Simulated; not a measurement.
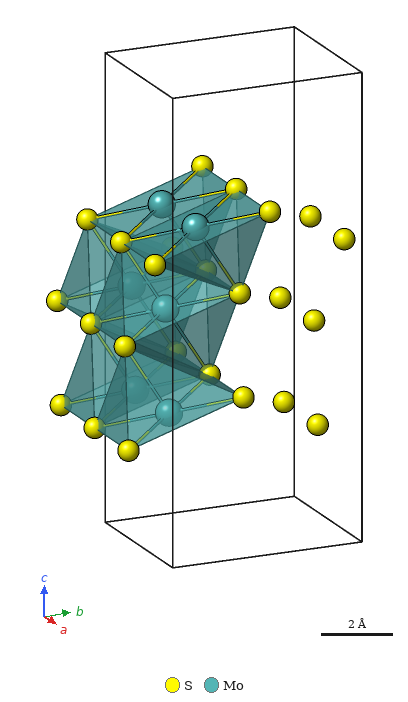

Fig. 1: The starting structure (polyhedral view of the 2 × 1 repeat of the cell, with the vacuum cut short, seen slightly off an axis; polyhedra are completed across the faces of the cell). An atom can appear more than once, as a periodic image.

**Geometry relaxation, with input and output: MoS₂ (part 1 of 3)**

MoS₂ (slab, 9 atoms in the cell), computed with DFT PBEsol, scalar-relativistic, plane waves, PAW, no spin polarisation.

The structure derives from an entry of the Crystallography Open Database. The input holds or restrains some coordinates. It belongs to a series of runs on one base structure; here: clean slab, lower half held.

### The input
```yaml
crystal:
  lattice:
    - [3.1204068994, 0.0, 0.0]
    - [-1.5602034497, 6.1523257948, 0.0]
    - [0.0, 0.0, 23.6597815162]
  atoms:
    - { symbol: S, position: [0.8927216588, 0.7854433176, 0.359259446] }
    - { symbol: Mo, position: [0.532155393, 0.0643107859, 0.3870137636] }
    - { symbol: S, position: [0.1715891271, 0.3431782543, 0.4147680811] }
    - { symbol: S, position: [0.4248770517, 0.8497541035, 0.4722456824] }
    - { symbol: Mo, position: [0.0643107859, 0.1286215718, 0.5] }
    - { symbol: S, position: [0.7037445201, 0.4074890402, 0.5277543176] }
    - { symbol: S, position: [0.9570324447, 0.9140648894, 0.5852319189] }
    - { symbol: Mo, position: [0.5964661789, 0.1929323577, 0.6129862364] }
    - { symbol: S, position: [0.235899913, 0.4717998261, 0.640740554] }
basis:
  ecutwfc: 420
kpoints:
  mp_grid: { grid: [10, 5, 1] }
hamiltonian:
  xc: pbesol
scf:
  occupations: { method: gaussian, width: 0.1 }
output:
  forces: true
  eigenvalues: true
  write_density: true
  write_potential: true
  elf: true
  volumetric_format: npy
relax:
  adjacent_minimum: "off"
  f_tol: 0.03
  max_steps: 70
  constraints: [{ sites: [0, 1, 2, 3] }]
efield:
  axis: 3
  dipole_correction: true
  ramp_width: 0.04
```

Machine: 2 threads of AMD EPYC (Zen 5), 32 GiB of memory available, shared host.

Launch command:
```bash
dft run input.yaml --threads 2 --pin off --max-ram 5120MiB --backend cpu --events-out ev --progress --plain --runs-dir out
```

### The program's output
```
Warning: crystal.symmetry: narrowed to the stabiliser of the k-point mesh — unitary ops 2 → 1; excluded 1 operation that carries a point of the 10×5×1 mesh (shift [0, 0, 0]) off the mesh (the run samples exactly the mesh kpoints.mp_grid names, as under crystal.symmetry.detect: false, and its converged state has the mesh's symmetry, not the crystal's; ε∞, the Born charges and the force constants of a linear response (`dielectric:` by the response, `phonons.method: dfpt`) are averaged over those of the crystal's operations that the state keeps within a tolerance, where `mesh_tensors`, `unaveraged_element` or `gamma_mean_max_change_ev_ang2` stands beside them; a row that `dielectric.field_direction` solves alone is averaged likewise, with nothing beside; a Γ-centred mesh of equal divisions is mapped onto itself by every operation and keeps the whole group, as does a half-shifted one under kpoints.further_shifts: images)
Engine: dft, x86_64-unknown-linux-gnu
Pseudopotentials: kind: paw
Pseudopotential: S, paw, valence charge 6, recommended cutoff 420 eV (normal), S.paw
Pseudopotential: Mo, paw, valence charge 14, recommended cutoff 420 eV (normal), Mo.paw
Functional definition: PBEsol
  exchange = pbesol_x
  correlation = pbesol_c
Crystal: 9 atoms, lattice volume = 454.215 Å³
Basis set: ecut = 420 eV, 8891 PW (Γ), exchange–correlation on 48×90×320 points (8 copies of the dense FFT grid, shifted against one another)
Bands: 48, of which v1, the nominal top of the filled ones, is band 39 counted from 1 (38 counted from 0)
Symmetry: 1 space group operations
k-points: 26 of 50 (time reversal used)
Non-local potential: S, projectors of the file, l = 0: 2, l = 1: 2, l = 2: 2
Non-local potential: Mo, projectors of the file, l = 0: 3, l = 1: 2, l = 2: 2, l = 3: 1
PAW form: soft (Blöchl's): semilocal exchange-correlation on the pseudo side does not see the compensation charge
PAW frozen core: S, regenerated for the run's functional, and the local potential with it (the file was generated under x = pbe(κ = 0.804, μ = 0.2195149727645171), c = pbe(β = 0.06672455060314922))
PAW frozen core: Mo, regenerated for the run's functional, and the local potential with it (the file was generated under x = pbe(κ = 0.804, μ = 0.2195149727645171), c = pbe(β = 0.06672455060314922))
PAW one-centre angular grid: S, 110 points (default); XC on 64 Gauss nodes
PAW one-centre angular grid: Mo, 590 points (default); XC on 64 Gauss nodes
Initial density: superposition of atomic densities (neutral atoms: chi_scale 0, normalization atom), corrected by the library's trained network
Initial wavefunctions: pseudopotential atomic-orbital guess
Functional: x = pbesol(κ = 0.804, μ = 0.12345679012345678), c = pbesol(β = 0.046)
SCF iter   1: F=—  HF=-20005.200662 eV  |F-HF|=—  |Δ(HF+E_count)|=         —  Δρ=6.21e-3  dr2=2.00e-1  ethr=1.77e-3  p=-0.000 e·Å  D=-1.01e-11 V/Å  ΔV_dip=0.00 eV  dr2_dipole=1.46e-7  V_vac-E_F(+/−)=4.50/4.50 eV  ⟨swp⟩=8.9  Hψ=6055  notcnv=0
efield: sawtooth ramp at fractional position 0.9800 (placed from the atoms, in the widest stretch of the axis that holds none; the zero of the levels goes with the place), width 0.0400; the density the first Hamiltonian is built on has a dipole p = -0.000 e·Å; the dipole correction subtracts the counter field D = -1.01e-11 V/Å, which shifts the + side's vacuum level by +0.00 eV against the − side's; the planar-averaged density in the ramp window peaks in size at 6.0e-6 e/Å³
preconditioner: auto → LDOS  [metal: Δε(μ)=0.044 eV  Ē_g=6.868 eV  σ=0.100 eV  W_gap=0.24  n_scr=40 (ndim 8)  ℏωp=12.8 eV  f_vac=0.596  D(μ)=7.01/eV (n_scr^D=30)  β→1.0]
SCF iter   2: F=—  HF=-20005.165866 eV  |F-HF|=—  |Δ(HF+E_count)|=   3.48e-2  Δρ=2.97e-3  dr2=4.42e-2  ethr=2.56e-4  p=-0.000 e·Å  D=-1.14e-5 V/Å  ΔV_dip=0.00 eV  dr2_dipole=1.18e-6  V_vac-E_F(+/−)=4.88/4.88 eV  ⟨swp⟩=2.2  Hψ=2387  notcnv=0  defer=23
SCF iter   3: F=—  HF=-20005.160573 eV  |F-HF|=—  |Δ(HF+E_count)|=   5.29e-3  Δρ=9.75e-4  dr2=8.47e-3  ethr=5.67e-5  p=0.000 e·Å  D=9.27e-6 V/Å  ΔV_dip=-0.00 eV  dr2_dipole=2.97e-8  V_vac-E_F(+/−)=4.83/4.83 eV  ⟨swp⟩=2.0  Hψ=1933  notcnv=0  defer=23
SCF iter   4: F=—  HF=-20005.159411 eV  |F-HF|=—  |Δ(HF+E_count)|=   1.16e-3  Δρ=3.07e-4  dr2=8.69e-4  ethr=1.09e-5  p=-0.000 e·Å  D=-1.49e-7 V/Å  ΔV_dip=0.00 eV  dr2_dipole=2.24e-10  V_vac-E_F(+/−)=4.87/4.87 eV  ⟨swp⟩=2.1  Hψ=1819  notcnv=0  defer=23
SCF iter   5: F=—  HF=-20005.159299 eV  |F-HF|=—  |Δ(HF+E_count)|=   1.12e-4  Δρ=9.94e-5  dr2=9.40e-5  ethr=1.11e-6  p=0.000 e·Å  D=2.14e-6 V/Å  ΔV_dip=-0.00 eV  dr2_dipole=3.84e-11  V_vac-E_F(+/−)=4.88/4.88 eV  ⟨swp⟩=2.2  Hψ=1959  notcnv=0  defer=23
SCF iter   6: F=-20005.159302 eV  HF=-20005.159304 eV  |F-HF|=2.08e-6  |Δ(HF+E_count)|=   4.97e-6  Δρ=2.52e-5  dr2=5.98e-6  ethr=2.88e-8  p=-0.000 e·Å  D=-3.12e-7 V/Å  ΔV_dip=0.00 eV  dr2_dipole=8.42e-11  V_vac-E_F(+/−)=4.89/4.89 eV  ⟨swp⟩=19.8  Hψ=13984  notcnv=0
SCF 1 converged in 6 iterations: F = -20005.159302 eV  dr2 = 5.98e-6
  Residual-converged pass: ⟨swp⟩=1.1  Hψ=1354  notcnv=0  max |occ|·‖R‖ = 7.0e-9 eV (tolerance 1.0e-8 eV)  dr2=5.98e-6  dr2_onsite=7.15e-8  max |Δocc| = 7.0e-11
  greatest PAW one-centre occupation: 0.999 electrons in one spin orbital (limit 2), on the Mo atom at site 4 (counted from 0), in its partial waves of l = 0
relax step   1: F+E_penalty+E_count = -20005.15930188 eV  Δ(F+E_penalty+E_count) = +0.000e0 eV  max|allowed force component| = 2.682e0 eV/Å  Δτ_max = 0.0000 Å  (6 SCF iters, dr2 threshold 2.25e-5 eV, accepted)
Initial density: handed on by an earlier stage of this run
Initial wavefunctions: those handed on with the density
iter 1 solved again at ethr=1.61e-3 eV; its pass at ethr=3.10e-3 eV (dr2=1.25e0 eV) is discarded
SCF iter   1: F=—  HF=-20005.931943 eV  |F-HF|=—  |Δ(HF+E_count)|=         —  Δρ=8.89e-3  dr2=1.29e0  ethr=1.61e-3  p=-0.000 e·Å  D=-2.93e-7 V/Å  ΔV_dip=0.00 eV  dr2_dipole=3.94e-1  V_vac-E_F(+/−)=4.90/4.90 eV  ⟨swp⟩=1.0  Hψ=4609  notcnv=0  defer=30
efield: sawtooth ramp at fractional position 0.9800 (handed on by an earlier solve), width 0.0400; the density the first Hamiltonian is built on has a dipole p = -0.000 e·Å; the dipole correction subtracts the counter field D = -2.93e-7 V/Å, which shifts the + side's vacuum level by +0.00 eV against the − side's; the planar-averaged density in the ramp window peaks in size at 6.6e-7 e/Å³
preconditioner: auto → LDOS  [metal: Δε(μ)=0.005 eV  Ē_g=7.036 eV  σ=0.100 eV  W_gap=0.03  n_scr=40 (ndim 8)  ℏωp=12.8 eV  f_vac=0.598  D(μ)=6.11/eV (n_scr^D=28)  β→1.0]
SCF iter   2: F=—  HF=-20005.880784 eV  |F-HF|=—  |Δ(HF+E_count)|=   5.12e-2  Δρ=4.95e-3  dr2=3.80e-1  ethr=1.61e-3  p=-0.053 e·Å  D=-2.10e-2 V/Å  ΔV_dip=0.50 eV  dr2_dipole=8.60e-2  V_vac-E_F(+/−)=5.31/4.81 eV  ⟨swp⟩=2.3  Hψ=1796  notcnv=0  defer=30
SCF iter   3: F=—  HF=-20005.852181 eV  |F-HF|=—  |Δ(HF+E_count)|=   2.86e-2  Δρ=1.61e-3  dr2=7.10e-2  ethr=4.87e-4  p=-0.035 e·Å  D=-1.38e-2 V/Å  ΔV_dip=0.33 eV  dr2_dipole=1.96e-2  V_vac-E_F(+/−)=5.18/4.85 eV  ⟨swp⟩=2.3  Hψ=1972  notcnv=0  defer=30
SCF iter   4: F=—  HF=-20005.849481 eV  |F-HF|=—  |Δ(HF+E_count)|=   2.70e-3  Δρ=6.60e-4  dr2=1.11e-2  ethr=9.11e-5  p=-0.039 e·Å  D=-1.56e-2 V/Å  ΔV_dip=0.37 eV  dr2_dipole=2.87e-3  V_vac-E_F(+/−)=5.22/4.85 eV  ⟨swp⟩=1.6  Hψ=1481  notcnv=0  defer=30
SCF iter   5: F=—  HF=-20005.849089 eV  |F-HF|=—  |Δ(HF+E_count)|=   3.92e-4  Δρ=2.68e-4  dr2=1.05e-3  ethr=1.42e-5  p=-0.040 e·Å  D=-1.59e-2 V/Å  ΔV_dip=0.38 eV  dr2_dipole=1.50e-4  V_vac-E_F(+/−)=5.23/4.85 eV  ⟨swp⟩=1.8  Hψ=1486  notcnv=0  defer=30
SCF iter   6: F=-20005.849017 eV  HF=-20005.849090 eV  |F-HF|=7.37e-5  |Δ(HF+E_count)|=   1.51e-6  Δρ=8.71e-5  dr2=8.96e-5  ethr=1.28e-7  p=-0.040 e·Å  D=-1.60e-2 V/Å  ΔV_dip=0.38 eV  dr2_dipole=8.53e-6  V_vac-E_F(+/−)=5.23/4.85 eV  ⟨swp⟩=21.6  Hψ=14496  notcnv=0
SCF 2 converged in 6 iterations: F = -20005.849017 eV  dr2 = 8.96e-5
  greatest PAW one-centre occupation: 0.999 electrons in one spin orbital (limit 2), on the Mo atom at site 7 (counted from 0), in its partial waves of l = 0
relax step   2: F+E_penalty+E_count = -20005.84901669 eV  Δ(F+E_penalty+E_count) = -6.897e-1 eV  max|allowed force component| = 1.129e0 eV/Å  Δτ_max = 0.1947 Å  (6 SCF iters, dr2 threshold 1.00e-4 eV, accepted)
iter 1 solved again at ethr=2.87e-4 eV; its pass at ethr=3.10e-3 eV (dr2=2.24e-1 eV) is discarded
SCF iter   1: F=—  HF=-20006.188737 eV  |F-HF|=—  |Δ(HF+E_count)|=         —  Δρ=7.63e-3  dr2=2.20e-1  ethr=2.87e-4  p=-0.040 e·Å  D=-1.60e-2 V/Å  ΔV_dip=0.38 eV  dr2_dipole=4.22e-3  V_vac-E_F(+/−)=5.22/4.84 eV  ⟨swp⟩=2.0  Hψ=4967  notcnv=0  defer=38
efield: sawtooth ramp at fractional position 0.9800 (handed on by an earlier solve), width 0.0400; the density the first Hamiltonian is built on has a dipole p = -0.040 e·Å; the dipole correction subtracts the counter field D = -1.60e-2 V/Å, which shifts the + side's vacuum level by +0.38 eV against the − side's; the planar-averaged density in the ramp window peaks in size at 2.9e-6 e/Å³
preconditioner: auto → LDOS  [metal: Δε(μ)=0.051 eV  Ē_g=7.097 eV  σ=0.100 eV  W_gap=0.28  n_scr=40 (ndim 8)  ℏωp=12.8 eV  f_vac=0.597  D(μ)=4.65/eV (n_scr^D=24)  β→1.0]
SCF iter   2: F=—  HF=-20006.185313 eV  |F-HF|=—  |Δ(HF+E_count)|=   3.42e-3  Δρ=4.52e-3  dr2=2.27e-1  ethr=2.82e-4  p=-0.102 e·Å  D=-4.05e-2 V/Å  ΔV_dip=0.96 eV  dr2_dipole=1.51e-2  V_vac-E_F(+/−)=5.79/4.83 eV  ⟨swp⟩=3.0  Hψ=2525  notcnv=0  defer=38
SCF iter   3: F=—  HF=-20006.134248 eV  |F-HF|=—  |Δ(HF+E_count)|=   5.11e-2  Δρ=1.26e-3  dr2=2.49e-2  ethr=2.82e-4  p=-0.055 e·Å  D=-2.20e-2 V/Å  ΔV_dip=0.52 eV  dr2_dipole=2.13e-3  V_vac-E_F(+/−)=5.37/4.84 eV  ⟨swp⟩=2.9  Hψ=2333  notcnv=0  defer=38
SCF iter   4: F=—  HF=-20006.129393 eV  |F-HF|=—  |Δ(HF+E_count)|=   4.86e-3  Δρ=2.95e-4  dr2=5.54e-4  ethr=3.19e-5  p=-0.066 e·Å  D=-2.62e-2 V/Å  ΔV_dip=0.62 eV  dr2_dipole=1.96e-5  V_vac-E_F(+/−)=5.46/4.84 eV  ⟨swp⟩=2.0  Hψ=1913  notcnv=0  defer=38
SCF iter   5: F=—  HF=-20006.129277 eV  |F-HF|=—  |Δ(HF+E_count)|=   1.16e-4  Δρ=8.26e-5  dr2=5.30e-5  ethr=7.11e-7  p=-0.066 e·Å  D=-2.63e-2 V/Å  ΔV_dip=0.62 eV  dr2_dipole=4.78e-6  V_vac-E_F(+/−)=5.47/4.85 eV  ⟨swp⟩=2.5  Hψ=2198  notcnv=0  defer=38
SCF iter   6: F=-20006.129275 eV  HF=-20006.129280 eV  |F-HF|=4.74e-6  |Δ(HF+E_count)|=   2.63e-6  Δρ=3.60e-5  dr2=1.08e-5  ethr=6.79e-8  p=-0.066 e·Å  D=-2.64e-2 V/Å  ΔV_dip=0.63 eV  dr2_dipole=4.56e-7  V_vac-E_F(+/−)=5.47/4.85 eV  ⟨swp⟩=22.5  Hψ=13733  notcnv=0
SCF 3 converged in 6 iterations: F = -20006.129275 eV  dr2 = 1.08e-5
  Residual-converged pass: ⟨swp⟩=1.0  Hψ=1352  notcnv=0  max |occ|·‖R‖ = 7.0e-9 eV (tolerance 1.0e-8 eV)  dr2=1.08e-5  dr2_onsite=1.58e-7  max |Δocc| = 6.2e-11
relax step   3: F+E_penalty+E_count = -20006.12927490 eV  Δ(F+E_penalty+E_count) = -2.803e-1 eV  max|allowed force component| = 8.934e-1 eV/Å  Δτ_max = 0.1950 Å  (6 SCF iters, dr2 threshold 7.97e-5 eV, accepted)
SCF iter   1: F=—  HF=-20006.228666 eV  |F-HF|=—  |Δ(HF+E_count)|=         —  Δρ=3.01e-3  dr2=6.25e-2  ethr=1.56e-3  p=-0.066 e·Å  D=-2.64e-2 V/Å  ΔV_dip=0.63 eV  dr2_dipole=1.87e-3  V_vac-E_F(+/−)=5.48/4.85 eV  ⟨swp⟩=4.1  Hψ=2762  notcnv=0  defer=32
efield: sawtooth ramp at fractional position 0.9800 (handed on by an earlier solve), width 0.0400; the density the first Hamiltonian is built on has a dipole p = -0.066 e·Å; the dipole correction subtracts the counter field D = -2.64e-2 V/Å, which shifts the + side's vacuum level by +0.63 eV against the − side's; the planar-averaged density in the ramp window peaks in size at 1.8e-6 e/Å³
preconditioner: auto → LDOS  [metal: Δε(μ)=0.049 eV  Ē_g=7.095 eV  σ=0.100 eV  W_gap=0.27  n_scr=40 (ndim 8)  ℏωp=12.8 eV  f_vac=0.595  D(μ)=4.43/eV (n_scr^D=24)  β→1.0]
SCF iter   2: F=—  HF=-20006.227228 eV  |F-HF|=—  |Δ(HF+E_count)|=   1.44e-3  Δρ=2.08e-3  dr2=6.98e-2  ethr=8.02e-5  p=-0.077 e·Å  D=-3.06e-2 V/Å  ΔV_dip=0.72 eV  dr2_dipole=3.50e-3  V_vac-E_F(+/−)=5.58/4.86 eV  ⟨swp⟩=3.0  Hψ=2787  notcnv=0  defer=32
SCF iter   3: F=—  HF=-20006.214424 eV  |F-HF|=—  |Δ(HF+E_count)|=   1.28e-2  Δρ=6.29e-4  dr2=4.27e-3  ethr=8.02e-5  p=-0.066 e·Å  D=-2.64e-2 V/Å  ΔV_dip=0.62 eV  dr2_dipole=3.00e-5  V_vac-E_F(+/−)=5.48/4.85 eV  ⟨swp⟩=2.0  Hψ=1805  notcnv=0  defer=32
SCF iter   4: F=—  HF=-20006.213334 eV  |F-HF|=—  |Δ(HF+E_count)|=   1.09e-3  Δρ=1.68e-4  dr2=3.41e-4  ethr=5.48e-6  p=-0.069 e·Å  D=-2.77e-2 V/Å  ΔV_dip=0.65 eV  dr2_dipole=1.25e-5  V_vac-E_F(+/−)=5.50/4.85 eV  ⟨swp⟩=2.5  Hψ=2253  notcnv=0  defer=32
SCF iter   5: F=-20006.213247 eV  HF=-20006.213268 eV  |F-HF|=2.02e-5  |Δ(HF+E_count)|=   6.62e-5  Δρ=4.67e-5  dr2=2.69e-5  ethr=1.28e-7  p=-0.069 e·Å  D=-2.75e-2 V/Å  ΔV_dip=0.65 eV  dr2_dipole=1.68e-6  V_vac-E_F(+/−)=5.50/4.85 eV  ⟨swp⟩=19.8  Hψ=14446  notcnv=0
SCF 4 converged in 5 iterations: F = -20006.213247 eV  dr2 = 2.69e-5
relax step   4: F+E_penalty+E_count = -20006.21324729 eV  Δ(F+E_penalty+E_count) = -8.397e-2 eV  max|allowed force component| = 6.993e-1 eV/Å  Δτ_max = 0.2000 Å  (5 SCF iters, dr2 threshold 1.00e-4 eV, accepted)
```
